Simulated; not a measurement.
# A series of single points on HgPt

System: HgPt (P4/mmm, 2 atoms in the cell).
Method: DFT PBE, scalar-relativistic, plane waves, PAW, no spin polarisation.

The 7 runs differ only in the geometry, by a strain of the cell at fixed fractional positions. Against run 4, the strain is εzz = η. The structure derives from an entry of the Crystallography Open Database.

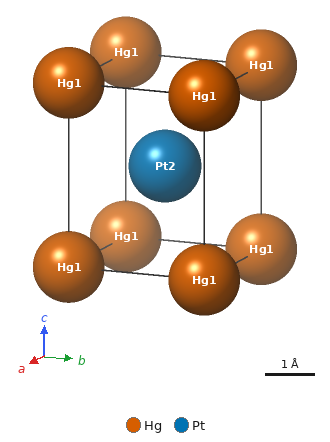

Figure 1. The structure of run 4 (spheres-only view of the cell of the calculation, seen slightly off an axis; atoms are numbered from 1 in the order of the input).

## Input of run 4
```yaml
crystal:
  lattice:
    - [3.0608, 0.0, 0.0]
    - [0.0, 3.0608, 0.0]
    - [0.0, 0.0, 3.9334058173]
  atoms:
    - { symbol: Hg, position: [0.0, 0.0, 0.0] }
    - { symbol: Pt, position: [0.5, 0.5, 0.5] }
basis:
  ecutwfc: 420
kpoints:
  mp_grid: { grid: [14, 14, 12] }
hamiltonian:
  xc: pbe
  pseudopotentials: { kind: paw }
scf:
  occupations: { method: gaussian, width: 0.15 }
output:
  forces: true
  stress: true
  eigenvalues: true
```

Command:
```bash
dft run input.yaml --threads 1 --pin off --max-ram 2048MiB --backend cpu --events-out ev --progress --plain --runs-dir out
```

Run 6 differs from it as follows:
```diff
-    - [0.0, 0.0, 3.9334058173]
+    - [0.0, 0.0, 4.1432]
```

## Results, with one run withheld

| run | strain parameter η (%) | free energy per atom, from the lowest run given (meV) | pressure (GPa) |
| --- | --- | --- | --- |
| 1 | −8.0008 | 51.50 | 11.39 |
| 2 | −5.3339 | 16.58 | 5.81 |
| 3 | −2.6670 | 0.20 | 1.17 |
| 4 | 0.0000 | 0.00 | −2.67 |
| 5 | 2.6668 | 13.36 | −5.83 |
| 6 | 5.3337 | ? | ? |
| 7 | 8.0006 | 71.86 | −10.51 |

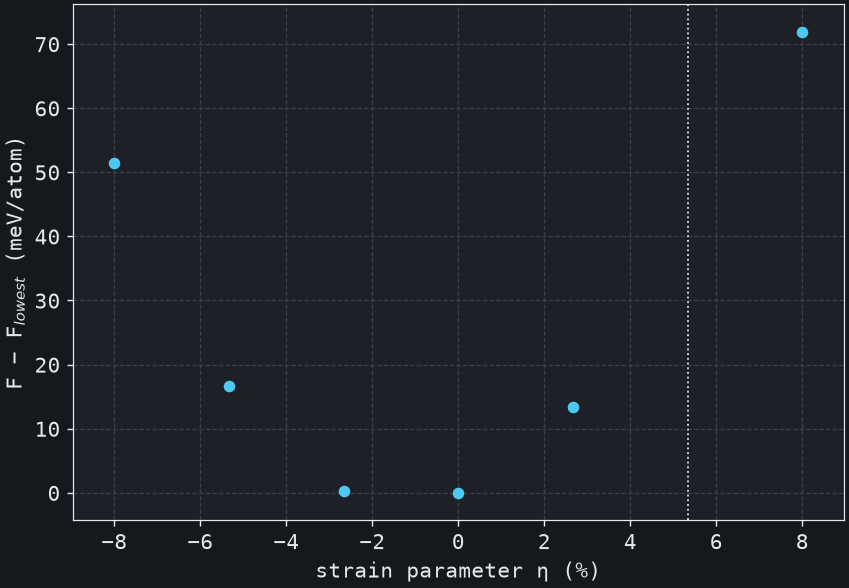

Figure 2. Free energy per atom of the runs given; the dotted line marks run 6.

Fit the runs given and predict run 6.

A cubic polynomial in the coordinate, fitted to the 6 runs given, misses them by at most 0.05 meV per atom. With x = η + 0.8890, it reads F = −1.6069 + 0.85676 x + 1.0205 x² − 0.021065 x³ (meV per atom). At run 6 it gives 38.16 meV per atom, and the run itself gives 37.98. The fit has its minimum at η = −1.3035 %.

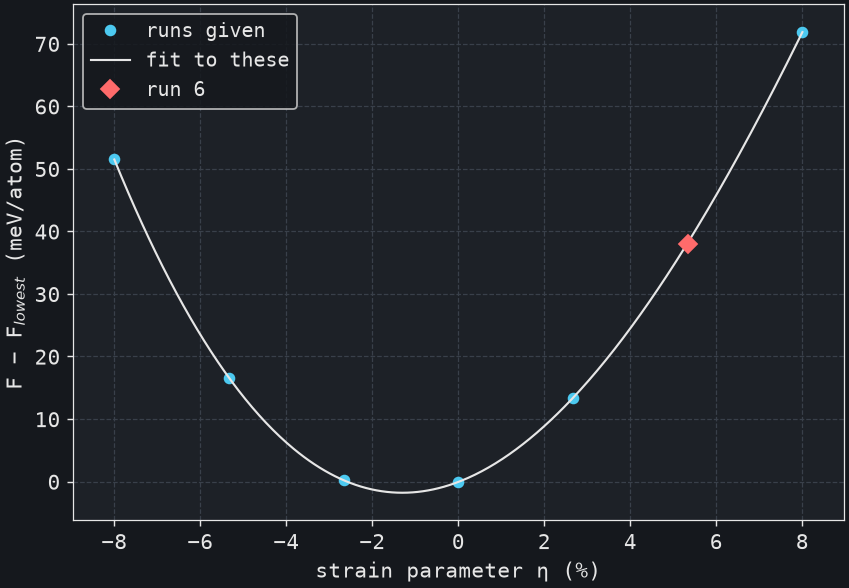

Figure 3. The fit and the withheld run.

## Output, shortened to warnings, some set-up lines, iterations and results (run 6)
```
Basis set: ecut = 420 eV, 757 PW (Γ), exchange–correlation on 48×48×60 points (8 copies of the dense FFT grid, shifted against one another)
Symmetry: 16 space group operations
k-points: 252 of 2352
Initial density: superposition of atomic densities (neutral atoms: chi_scale 0, normalization atom), corrected by the library's trained network
[...]
SCF iter   1: F=—  HF=-26336.308659 eV  |F-HF|=—  |Δ(HF+E_count)|=         —  Δρ=4.28e-3  dr2=5.66e-3  ethr=1.77e-3  ⟨swp⟩=4.9  Hψ=21375  notcnv=0
SCF iter   2: F=—  HF=-26336.309312 eV  |F-HF|=—  |Δ(HF+E_count)|=   6.53e-4  Δρ=1.78e-3  dr2=6.94e-4  ethr=1.49e-5  ⟨swp⟩=2.0  Hψ=9134  notcnv=0
SCF iter   3: F=—  HF=-26336.309370 eV  |F-HF|=—  |Δ(HF+E_count)|=   5.88e-5  Δρ=6.38e-4  dr2=1.21e-4  ethr=1.83e-6  ⟨swp⟩=1.1  Hψ=5813  notcnv=0
SCF iter   4: F=—  HF=-26336.309375 eV  |F-HF|=—  |Δ(HF+E_count)|=   4.33e-6  Δρ=1.27e-4  dr2=9.21e-6  ethr=3.17e-7  ⟨swp⟩=2.5  Hψ=8910  notcnv=0
SCF iter   5: F=—  HF=-26336.309373 eV  |F-HF|=—  |Δ(HF+E_count)|=   1.61e-6  Δρ=3.37e-5  dr2=6.76e-7  ethr=2.42e-8  ⟨swp⟩=1.5  Hψ=6567  notcnv=0
SCF iter   6: F=-26336.309373 eV  HF=-26336.309373 eV  |F-HF|=1.79e-8  |Δ(HF+E_count)|=   8.01e-8  Δρ=1.11e-5  dr2=5.63e-8  ethr=2.63e-10  ⟨swp⟩=5.2  Hψ=22684  notcnv=0
SCF 1 converged in 6 iterations: F = -26336.309373 eV  dr2 = 5.63e-8
SCF converged after 6 iterations
Free energy (F): -26336.309373 eV
Harris-Foulkes:  -26336.309373 eV  (|F-HF|=1.79e-8)
Internal energy: -26336.301572 eV  (E = F + TS)
E sigma→0 (E₀):  -26336.305472 eV
Entropy (-TS):   -0.007801 eV (-3.901 meV/atom)
Fermi energy:    17.728722 eV
--- Per-component energies (eV) ---
  E_band       = -541.505199
  E_kinetic    = 1238.476952
  E_local      = -3987.904993  (includes V_loc(G=0)·N_el)
  E_nonlocal   = 273.520216
  E_hartree    = 1612.757392
  E_xc         = -480.671999
  E_vxc        = -563.104330  (∫ρ·V_xc dr)
  E_paw        = -19397.803576  (= ΣΔE_a)
  E_vpaw       = -728.000633  (= ΣTr[D̂ρ^β])
  E_aug_tail   = 0.001107  (compensation charges beyond the density's cutoff)
  E_ewald      = -5594.676671
  E_smearing   = -0.007801  (= −TS)
  E_closure    = -0.000000  (closes the sum)
  Σ components = -26336.309373   (vs F -26336.309373, Δ=0.00e0)
--- Forces (eV/Å), atoms counted from 1 ---
  atom   1  Hg    -0.00000000     0.00000000     0.00000000
  atom   2  Pt     0.00000000    -0.00000000    -0.00000000
  max |Σ_I F_I| component: 8.01e-29 eV/Å
--- Stress (GPa, compression-positive) ---
       -7.806163      -0.000000      -0.000000
       -0.000000      -7.806163      -0.000000
       -0.000000      -0.000000      -9.639474
  P = ⅓ Tr σ = -8.4173 GPa (-84.173 kbar)
```

Notes: Spin–orbit coupling is left out, which matters for Hg and Pt.

Run times: 7 timed runs behind this (PBE single point; inputs of 2 atoms) took 15 to 16 s of wall time each (median 15 s), on one thread of Arm Neoverse N1. The hosts were shared, so the times are rough. The program was a development build.
